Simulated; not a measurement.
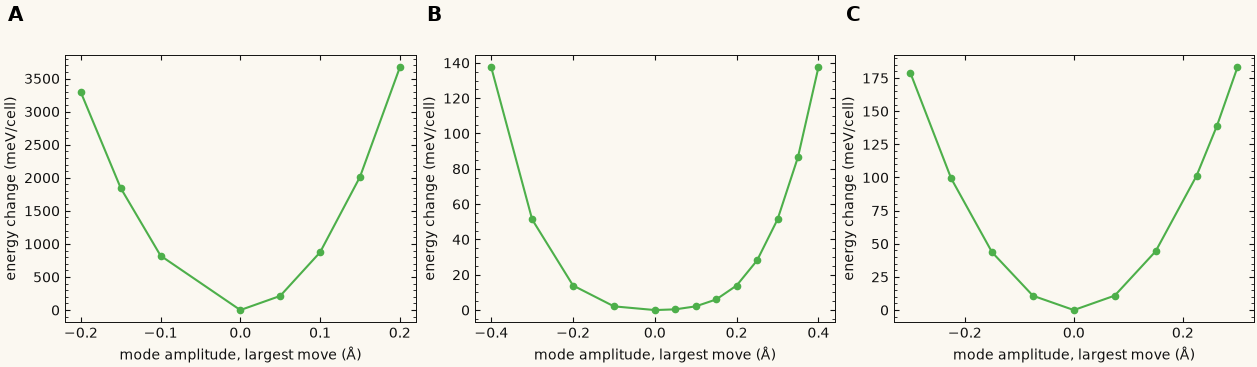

Each panel shows the energy change against mode amplitude for one of these solids: Al₂O₃, R-3c (No. 167), 8.5 Å³/atom; P, C2/m (No. 12), 28.8 Å³/atom; ZnS, P6_3mc (No. 186), 19.6 Å³/atom.

Calculation: a normal mode of the cell frozen into a crystal at growing amplitude, by plane-wave density functional theory with PAW datasets, free energies less that of the undisturbed cell, pressure positive in compression; scalar-relativistic. Level: r2SCAN, no spin polarisation.

> Match the panels to the solids.

A is Al₂O₃ (energy change from 0.0 meV/cell to 3667.1 meV/cell); B is P (energy change from 0.0 meV/cell to 137.4 meV/cell); C is ZnS (energy change from 0.0 meV/cell to 183.0 meV/cell).

For ZnS, limits of the calculation: reference crystal is not relaxed.

Cost: 27 of the runs behind this (r2SCAN single point; inputs of 4 to 10 atoms) needed 3.2 to 23 s of wall time each (median 13 s), on 1 to 2 threads of various AMD EPYC, Arm Neoverse and Intel Xeon processors. The hosts were shared, and the program was a development build.
